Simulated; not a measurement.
**Single-point calculation, with input and output: AlCo3**

The run: single-point calculation of AlCo3 (Pm-3m, 4 atoms in the cell). Method and program: DFT PBEsol, scalar-relativistic, plane waves, PAW, spin-polarised.

The structure derives from a Materials Project entry. It belongs to a series of runs on one base structure; here: kmesh: [4, 4, 4] Gamma-centred. Figures and captions count atoms from 1; the log counts them from 0 in places.

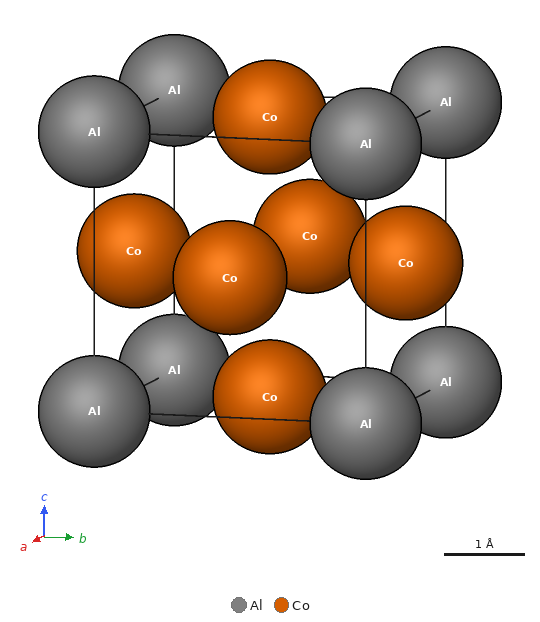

*The structure as given in the input (spheres-only view of the cell of the calculation, seen slightly off an axis). An atom can appear more than once, as a periodic image.*

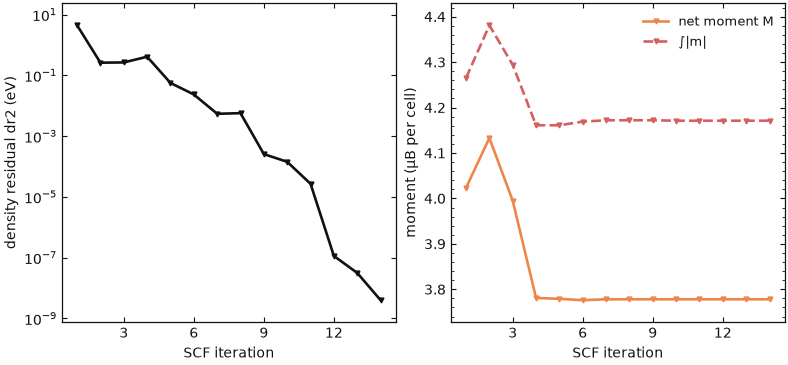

*Convergence of the self-consistent field: density residual dr2 and magnetic moment against the SCF iteration.*

The residual falls almost steadily, with no more than small rises. The net moment goes from 4.0 to 3.8 μB per cell.

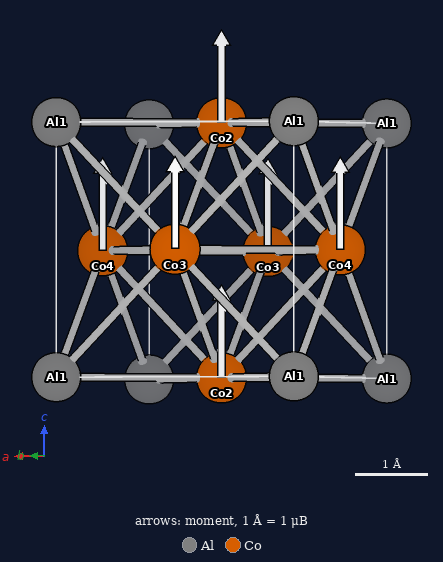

*Magnetic moments of the sites as white arrows (ball-and-stick view of the cell of the calculation, seen at an oblique angle; atoms are numbered from 1 in the order of the input); small moments hardly show. The run is collinear, so the axis drawn is arbitrary.*

Site moments: all 3 Co atoms (1.32 μB); Al1 (−0.06 μB). They are counted near the atoms and needn't add up to the moment of the cell.

These pictures come from the run below.

**Input file**
```yaml
crystal:
  lattice:
    - [3.574948, 0.0, 0.0]
    - [0.0, 3.574948, 0.0]
    - [0.0, 0.0, 3.574948]
  atoms:
    - { symbol: Al, position: [0.0, 0.0, 0.0] }
    - { symbol: Co, position: [0.5, 0.5, 0.0], spin: 1.48 }
    - { symbol: Co, position: [0.5, 0.0, 0.5], spin: 1.48 }
    - { symbol: Co, position: [0.0, 0.5, 0.5], spin: 1.48 }
basis:
  ecutwfc: 420
kpoints:
  mp_grid: { grid: [4, 4, 4] }
hamiltonian:
  xc: pbesol
scf:
  occupations: { method: gaussian, width: 0.1 }
output:
  forces: true
  stress: true
  eigenvalues: true
  populations: true
magnetization:
  spin_polarized: true
```

Launched with:
```bash
dft run input.yaml --threads 1 --pin off --max-ram 2560MiB --backend cpu --events-out ev --progress --plain --runs-dir out
```

**The program's output**
```
Engine: dft, x86_64-unknown-linux-gnu
Pseudopotentials: kind: paw
Pseudopotential: Al, paw, valence charge 3, recommended cutoff 420 eV (normal), Al.paw
Pseudopotential: Co, paw, valence charge 17, recommended cutoff 420 eV (normal), Co.paw
Functional definition: PBEsol
  exchange = pbesol_x
  correlation = pbesol_c
Crystal: 4 atoms, lattice volume = 45.689 Å³
Basis set: ecut = 420 eV, 895 PW (Γ), exchange–correlation on 48×48×48 points (8 copies of the dense FFT grid, shifted against one another)
Bands: 36, of which v1, the nominal top of the filled ones, is band 27 counted from 1 (26 counted from 0)
Symmetry: 48 space group operations
Space group: Pm-3m (ITA 221), of the structure as read, at distance tolerance 3.6e-5 Å
Magnetic group: BNS 221.92 (UNI 1594), of the structure as read, at distance tolerance 3.6e-5 Å
k-points: 10 of 64
Non-local potential: Al, projectors of the file, l = 0: 2, l = 1: 2, l = 2: 1
Non-local potential: Co, projectors of the file, l = 0: 3, l = 1: 2, l = 2: 3, l = 3: 1
PAW form: soft (Blöchl's): semilocal exchange-correlation on the pseudo side does not see the compensation charge
PAW frozen core: Al, regenerated for the run's functional, and the local potential with it (the file was generated under x = pbe(κ = 0.804, μ = 0.2195149727645171), c = pbe(β = 0.06672455060314922))
PAW frozen core: Co, regenerated for the run's functional, and the local potential with it (the file was generated under x = pbe(κ = 0.804, μ = 0.2195149727645171), c = pbe(β = 0.06672455060314922))
PAW one-centre angular grid: Al, 110 points (default); XC on 64 Gauss nodes
PAW one-centre angular grid: Co, 590 points (default); XC on 64 Gauss nodes
Initial density: superposition of atomic densities (chi_scale 0.1, normalization cell)
Starting moments: Σ|m| = 4.44 μB on 3 of 4 sites
Initial wavefunctions: pseudopotential atomic-orbital guess
Functional: x = pbesol(κ = 0.804, μ = 0.12345679012345678), c = pbesol(β = 0.046)
SCF iter   1: F=—  HF=-15803.404298 eV  |F-HF|=—  |Δ(HF+E_count)|=         —  Δρ=7.48e-2 (↑5.62e-2 ↓7.48e-2)  dr2=4.42e0  dr2_m=7.43e-2  M=4.023 μB ∫|m|=4.265 μB  β_m=0.30  ethr=3.10e-3  ⟨swp⟩=6.0  Hψ=2646  notcnv=0  defer=8
Mixer restart at iter 1: flushing history
preconditioner: auto → Kerker (q_TF=auto, 2.805 Å⁻¹)  [metal: Δε(μ)=0.027 eV  Ē_g=7.468 eV  σ=0.100 eV  W_gap=0.15  n_scr=18 (ndim 8)  ℏωp=30.1 eV  f_vac=0.000  D(μ)=7.58/eV (n_scr^D=122)]
spin=Collinear: Kerker preconditioning applied to the charge; magnetization (m = ρ↑ − ρ↓) channel mixes plain (no charge-response kernel on spin).
SCF iter   2: F=—  HF=-15801.769122 eV  |F-HF|=—  |Δ(HF+E_count)|=    1.64e0  Δρ=2.41e-2 (↑1.37e-2 ↓2.41e-2)  dr2=2.60e-1  dr2_m=9.96e-2  M=4.133 μB ∫|m|=4.381 μB  β_m=0.33  ethr=3.10e-3  ⟨swp⟩=2.1  Hψ=1275  notcnv=0  defer=44
SCF iter   3: F=—  HF=-15802.619249 eV  |F-HF|=—  |Δ(HF+E_count)|=   8.50e-1  Δρ=1.57e-2 (↑1.57e-2 ↓1.12e-2)  dr2=2.65e-1  dr2_m=2.53e-2  M=3.995 μB ∫|m|=4.294 μB  β_m=0.56  ethr=4.81e-4  ⟨swp⟩=2.0  Hψ=848  notcnv=0  defer=44
SCF iter   4: F=—  HF=-15803.868303 eV  |F-HF|=—  |Δ(HF+E_count)|=    1.25e0  Δρ=1.68e-2 (↑1.33e-2 ↓1.68e-2)  dr2=4.08e-1  dr2_m=6.40e-3  M=3.781 μB ∫|m|=4.161 μB  β_m=0.40  ethr=4.81e-4  ⟨swp⟩=2.0  Hψ=1120  notcnv=0  defer=44
SCF iter   5: F=—  HF=-15804.101600 eV  |F-HF|=—  |Δ(HF+E_count)|=   2.33e-1  Δρ=7.00e-3 (↑4.10e-3 ↓7.00e-3)  dr2=5.60e-2  dr2_m=5.13e-3  M=3.779 μB ∫|m|=4.161 μB  β_m=0.89  ethr=4.81e-4  ⟨swp⟩=2.3  Hψ=1274  notcnv=0  defer=46
SCF iter   6: F=—  HF=-15804.194489 eV  |F-HF|=—  |Δ(HF+E_count)|=         —  Δρ=4.93e-3 (↑4.27e-3 ↓4.93e-3)  dr2=2.34e-2  dr2_m=1.73e-4  M=3.776 μB ∫|m|=4.169 μB  β_m=0.89  ethr=1.04e-4  ⟨swp⟩=2.0  Hψ=1178  notcnv=0  defer=47
Mixer restart at iter 6: flushing history
SCF iter   7: F=—  HF=-15804.211798 eV  |F-HF|=—  |Δ(HF+E_count)|=   1.73e-2  Δρ=3.40e-3 (↑3.40e-3 ↓2.64e-3)  dr2=5.41e-3  dr2_m=8.93e-5  M=3.778 μB ∫|m|=4.172 μB  β_m=0.75  ethr=4.33e-5  ⟨swp⟩=2.9  Hψ=1517  notcnv=0  defer=47
SCF iter   8: F=—  HF=-15804.207358 eV  |F-HF|=—  |Δ(HF+E_count)|=   4.44e-3  Δρ=2.07e-3 (↑2.00e-3 ↓2.07e-3)  dr2=5.67e-3  dr2_m=6.99e-6  M=3.778 μB ∫|m|=4.172 μB  β_m=0.70  ethr=1.00e-5  ⟨swp⟩=2.0  Hψ=1385  notcnv=0  defer=47
SCF iter   9: F=—  HF=-15804.206863 eV  |F-HF|=—  |Δ(HF+E_count)|=   4.94e-4  Δρ=3.73e-4 (↑3.35e-4 ↓3.73e-4)  dr2=2.55e-4  dr2_m=2.90e-6  M=3.778 μB ∫|m|=4.172 μB  β_m=0.85  ethr=1.00e-5  ⟨swp⟩=2.1  Hψ=914  notcnv=0  defer=47
SCF iter  10: F=—  HF=-15804.206858 eV  |F-HF|=—  |Δ(HF+E_count)|=   5.41e-6  Δρ=2.88e-4 (↑2.88e-4 ↓2.84e-4)  dr2=1.42e-4  dr2_m=7.90e-7  M=3.778 μB ∫|m|=4.171 μB  β_m=0.79  ethr=4.73e-7  ⟨swp⟩=1.0  Hψ=720  notcnv=0  defer=47
SCF iter  11: F=—  HF=-15804.206838 eV  |F-HF|=—  |Δ(HF+E_count)|=   2.05e-5  Δρ=1.36e-4 (↑1.36e-4 ↓1.36e-4)  dr2=2.68e-5  dr2_m=2.05e-7  M=3.778 μB ∫|m|=4.171 μB  β_m=0.90  ethr=2.62e-7  ⟨swp⟩=1.1  Hψ=730  notcnv=0  defer=47
SCF iter  12: F=—  HF=-15804.206826 eV  |F-HF|=—  |Δ(HF+E_count)|=   1.14e-5  Δρ=1.92e-5 (↑5.99e-6 ↓1.92e-5)  dr2=1.13e-7  dr2_m=3.96e-8  M=3.778 μB ∫|m|=4.171 μB  β_m=0.95  ethr=4.96e-8  ⟨swp⟩=2.0  Hψ=953  notcnv=0  defer=47
SCF iter  13: F=—  HF=-15804.206826 eV  |F-HF|=—  |Δ(HF+E_count)|=   2.27e-9  Δρ=4.43e-6 (↑4.43e-6 ↓4.05e-6)  dr2=3.13e-8  dr2_m=2.77e-10  M=3.778 μB ∫|m|=4.171 μB  β_m=0.93  ethr=2.09e-10  ⟨swp⟩=2.1  Hψ=1095  notcnv=0  defer=47
SCF iter  14: F=-15804.206826 eV  HF=-15804.206826 eV  |F-HF|=3.27e-9  |Δ(HF+E_count)|=   1.30e-9  Δρ=1.69e-6 (↑1.63e-6 ↓1.69e-6)  dr2=3.96e-9  dr2_m=1.05e-11  M=3.778 μB ∫|m|=4.171 μB  ethr=5.80e-11  ⟨swp⟩=7.4  Hψ=3070  notcnv=0
SCF 1 converged in 14 iterations: F = -15804.206826 eV  dr2 = 3.96e-9
  greatest PAW one-centre occupation: 1.001 electrons in one spin orbital (limit 2), on the Co atom at site 3 (counted from 0), in its partial waves of l = 1
SCF converged after 14 iterations
Magnetization: 3.7783 μB (28.8892 up, 25.1108 down)
Absolute magnetization: 4.1708 μB (∫|ρ↑−ρ↓|, with the PAW one-centre terms)
Spin contamination: 0.0525 ħ² per cell (⟨S²⟩ above its minimum at these occupations)
Per-site moments (μB) at R_I (Å): [(-0.061433401078178, 1.0427463639405803), (1.3212172142351903, 1.0427463639405803), (1.3212172142351888, 1.0427463639405803), (1.32121721423519, 1.0427463639405803)]
Free energy (F): -15804.206826 eV
Harris-Foulkes:  -15804.206826 eV  (|F-HF|=3.27e-9)
Internal energy: -15804.172259 eV  (E = F + TS)
E sigma→0 (E₀):  -15804.189542 eV
Entropy (-TS):   -0.034567 eV (-8.642 meV/atom)
Fermi energy:    15.898205 eV
--- Per-component energies (eV) ---
  E_band       = -829.078457
  E_kinetic    = 1388.569958
  E_local      = -10026.943222  (includes V_loc(G=0)·N_el)
  E_nonlocal   = 1379.814858
  E_hartree    = 4270.952465
  E_xc         = -513.757193
  E_vxc        = -644.102383  (∫ρ·V_xc dr)
  E_paw        = -4904.453144  (= ΣΔE_a)
  E_vpaw       = -1468.330803  (= ΣTr[D̂ρ^β])
  E_aug_tail   = 0.000166  (compensation charges beyond the density's cutoff)
  E_ewald      = -7398.940542
  E_core_change = 0.584397  (= ΣΔE_core)
  E_smearing   = -0.034567  (= −TS)
  E_closure    = -0.000000  (closes the sum)
  Σ components = -15804.206826   (vs F -15804.206826, Δ=0.00e0)
--- Forces (eV/Å), atoms counted from 1 ---
  atom   1  Al    -0.00000000     0.00000000     0.00000000
  atom   2  Co     0.00000000    -0.00000000    -0.00000000
  atom   3  Co     0.00000000    -0.00000000    -0.00000000
  atom   4  Co     0.00000000     0.00000000    -0.00000000
  max |Σ_I F_I| component: 1.58e-28 eV/Å
--- Stress (GPa, compression-positive) ---
       -7.575790       0.000000       0.000000
       -0.000000      -7.575790       0.000000
        0.000000       0.000000      -7.575790
  P = ⅓ Tr σ = -7.5758 GPa (-75.758 kbar)
--- Band table (eV; the first three rows and the last of 20) ---
  k-point 0 ↑: bands = ["-79.4612", "-79.4163", "-79.4163", "-43.0126", "-43.0126", "-43.0126", "-42.7592", "-42.7592", "-42.7592", "-42.7498", "-42.7498", "-42.7498", "5.8742", "10.8459", "11.8357", "11.8357", "12.1767", "12.1767", "12.1767", "14.2598", "14.2598", "14.2598", "14.8092", "14.8092", "15.4748", "15.7110", "15.7110", "15.7110", "16.6496", "16.6496", "16.6496", "22.5473", "22.5473", "23.0419", "27.7571", "27.7571"]
  k-point 1 ↑: bands = ["-79.4554", "-79.4220", "-79.4163", "-43.0036", "-43.0036", "-42.9964", "-42.7686", "-42.7649", "-42.7649", "-42.7602", "-42.7530", "-42.7530", "6.6264", "10.9167", "11.4895", "12.3033", "12.3199", "12.3199", "12.3467", "13.8947", "13.8947", "14.0687", "14.3980", "14.7942", "14.8311", "14.8483", "14.8483", "15.1883", "15.7116", "18.4340", "18.4340", "22.4469", "23.0201", "25.0586", "25.0586", "25.5836"]
  k-point 2 ↑: bands = ["-79.4461", "-79.4312", "-79.4163", "-42.9940", "-42.9940", "-42.9770", "-42.7906", "-42.7735", "-42.7735", "-42.7613", "-42.7540", "-42.7540", "8.3781", "9.1055", "11.7625", "12.5220", "12.5220", "12.5665", "12.9932", "13.5177", "13.5177", "13.8276", "13.8467", "14.1430", "14.4421", "14.4421", "14.5115", "14.9483", "15.7122", "21.3761", "21.3761", "21.4112", "21.4112", "22.3106", "23.4952", "24.4569"]
  k-point 9 ↓: bands = ["-77.8750", "-77.8750", "-77.8750", "-41.4850", "-41.4118", "-41.4118", "-41.4118", "-41.2413", "-41.2413", "-41.2413", "-41.2335", "-41.2335", "10.2737", "12.2882", "12.2882", "12.2882", "13.7616", "13.7616", "13.7616", "14.6982", "14.6982", "14.6982", "15.5533", "15.5533", "15.5533", "15.5864", "15.8482", "15.8482", "16.8881", "16.8881", "16.8881", "20.0257", "20.8553", "20.8553", "20.8553", "33.6590"]
--- Löwdin populations: 4 sites ---
  site symbol       q [e]    m [muB]
     0     Al      3.5839    -0.1313
     1     Co     16.6164     1.3249
     2     Co     16.6164     1.3249
     3     Co     16.6164     1.3249
  spilling = 0.010499 (of n_electrons = 54.000000)
```

**File populations.tsv**
```
# site	symbol	l	j	q_up	q_dn
# orbitals = lowdin
# n_electrons = 54.000000
# spilling = 0.010499
0	Al	0_3S	-	0.573265	0.548682
0	Al	1_3P	-	1.153019	1.308951
1	Co	0_3S	-	0.986747	0.987384
1	Co	0_4S	-	0.366146	0.373411
1	Co	1_3P	-	2.997050	2.997095
1	Co	2_3D	-	4.620715	3.287839
2	Co	0_3S	-	0.986747	0.987384
2	Co	0_4S	-	0.366146	0.373411
2	Co	1_3P	-	2.997050	2.997095
2	Co	2_3D	-	4.620715	3.287839
3	Co	0_3S	-	0.986747	0.987384
3	Co	0_4S	-	0.366146	0.373411
3	Co	1_3P	-	2.997050	2.997095
3	Co	2_3D	-	4.620715	3.287839
```

**Results in brief**

```json
{"quantity": "outcome", "value": "converged"}
{"quantity": "space group (tolerance 0.01 Å)", "value": "Pm-3m (221)"}
{"quantity": "electrons treated", "value": "54"}
{"quantity": "free energy", "value": "−15804.2068 eV"}
{"quantity": "Fermi energy", "value": "15.898 eV"}
{"quantity": "gap on the k-point mesh", "value": "none (metallic)"}
{"quantity": "net moment of the cell", "value": "3.78 μB"}
{"quantity": "integrated absolute moment", "value": "4.17 μB"}
{"quantity": "pressure", "value": "−7.58 GPa"}
{"quantity": "largest force (length of the vector)", "value": "under 0.001 eV/Å"}
{"quantity": "hardware", "value": "1 thread of Intel Xeon @ 2.50GHz (Skylake/Cascade Lake), 189 GiB of memory available, shared host"}
{"quantity": "wall time", "value": "8.8 s"}
{"quantity": "peak memory", "value": "0.37 GiB"}
```

**Remarks**

The cell is under a tension of 7.6 GPa at this level, so it is not at its volume of zero pressure.
